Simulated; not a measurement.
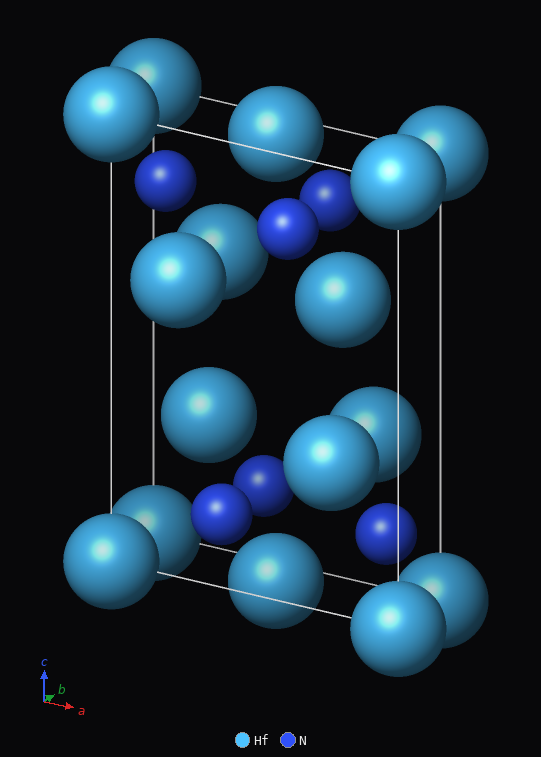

Spheres-only representation of a periodic structure, projected slightly off an axis. Thin lines show the conventional unit cell, with boundary atoms drawn in all their periodic places.

Cell constants: a = 5.465 Å, b = 3.355 Å, c = 8.236 Å, α = 90.00°, β = 101.06°, γ = 90.00°.

Q: Read off the composition.

A: Hf$_{3}$N$_{2}$. The cell holds 6 Hf, 4 N, counting shared atoms by their share.

Q: State the lattice type.

A: Base-centred monoclinic.

Q: Give the space group.

A: C2/m (No. 12), with Hf on 4i, Hf on 2a and N on 4i.

Provenance: a structure listed in the Materials Project. It was relaxed with DFT PBE, scalar-relativistic, plane waves, PAW under a constraint or pressure on the cell, so some stress remains.

At this level of theory the cell isn't at rest (stretched, at -10 GPa), so its distances can differ from those at equilibrium, the more so the softer the solid.

Timing: the PBE cell relaxation behind this (5 atoms in its input) took 4.7 min of wall time on one thread of AMD EPYC 9R45 (Zen 5), with a peak memory of 1.4 GiB. The host was shared, so the time is rough. The program was a development build.
